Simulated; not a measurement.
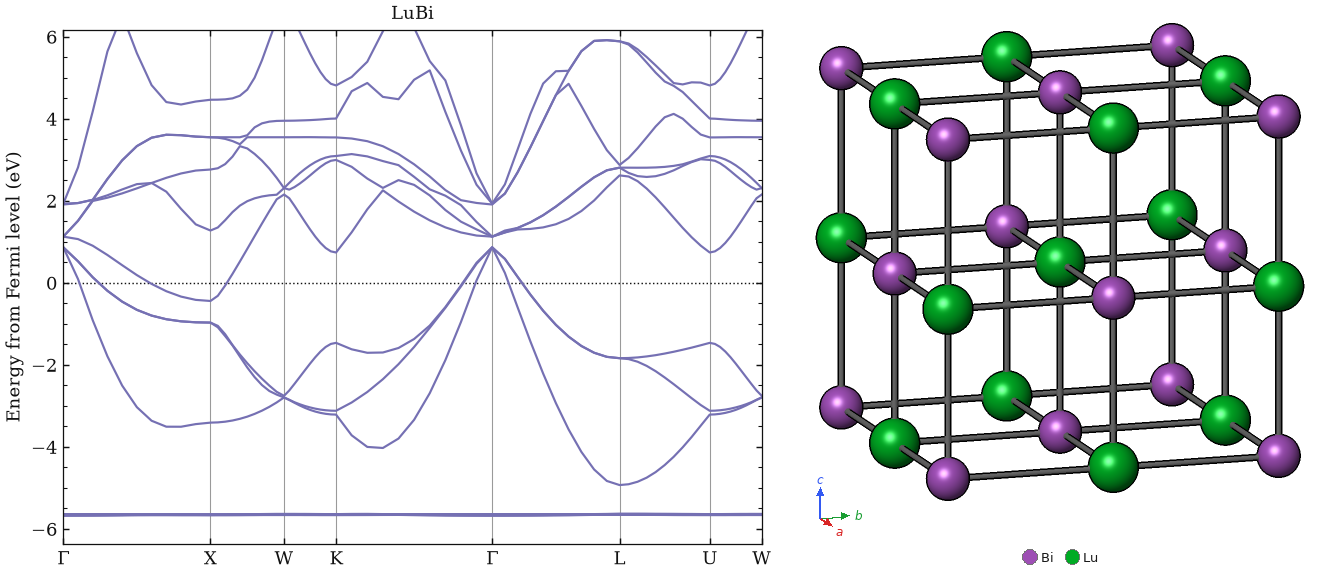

Describe the figure.

Band structure of rocksalt LuBi, space group Fm-3m, 2 atoms in the primitive cell (cubic a = 6.204 Å), beside the structure. Level of theory: PBEsol, all-electron LAPW, no spin polarisation, no spin-orbit coupling, 8×8×8 k mesh, Fermi-Dirac smearing of 0.05 eV. Energies are counted from the Fermi level. The path runs straight from each named point to the next.

A metal: 4 bands cross the Fermi level along this path. Bands cross the Fermi level on Γ–X, X–W, K–Γ and Γ–L, and not on W–K, L–U and U–W. At Γ the nearest levels lie 5.64 eV below and 0.87 eV above the Fermi level.

Spin-orbit coupling is left out, which matters for Bi and Lu. Semilocal functionals put the filled 4f levels of Lu too high. The cell comes from a database of computed structures, and whether it is the stable form of this composition wasn't checked. Bands are joined in order of energy, so crossings between the computed points show as kinks or gaps.

Run time: the PBEsol band structure behind this (2 atoms in its input) took 12 s of wall time on one thread of Intel Xeon 6975P-C (Granite Rapids), with a peak memory of 0.39 GiB. The host was shared with other jobs. The program was a development build.
